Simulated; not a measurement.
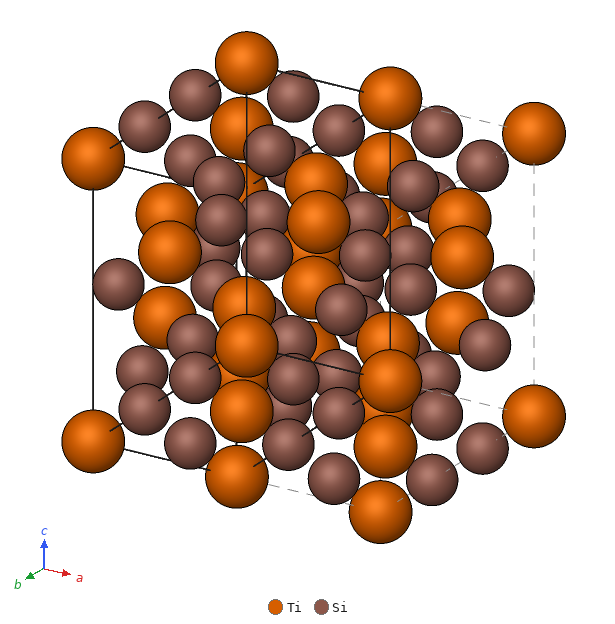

Spheres-only drawing of the structure, looking from a general direction. The solid box is one conventional unit cell, and 2×1×1 cells are shown. Cell: a = 4.413 Å, b = 7.507 Å, c = 7.991 Å, α = 90.00°, β = 90.00°, γ = 90.00°.

Describe this structure.

- Composition: TiSi₂.
- The space group is Fddd (No. 70); the lattice is face-centred orthorhombic.
- The cell has 24 atoms, namely 8 Ti, 16 Si.

It goes back to a structure as deposited in the Crystallography Open Database. It was relaxed with the program, DFT PBE, scalar-relativistic, plane waves, PAW under a constraint or pressure on the cell, so some stress remains.

At this level of theory the run's own cell isn't at rest (compressed, at 60 GPa), so its distances can differ from those at equilibrium, the more so the softer the solid.

Cost: a run of the calculation behind this (6 atoms in its input) needed 75 s on one thread of Arm Neoverse V2, with a peak memory of 0.53 GiB. The host was shared, and the program was a development build.
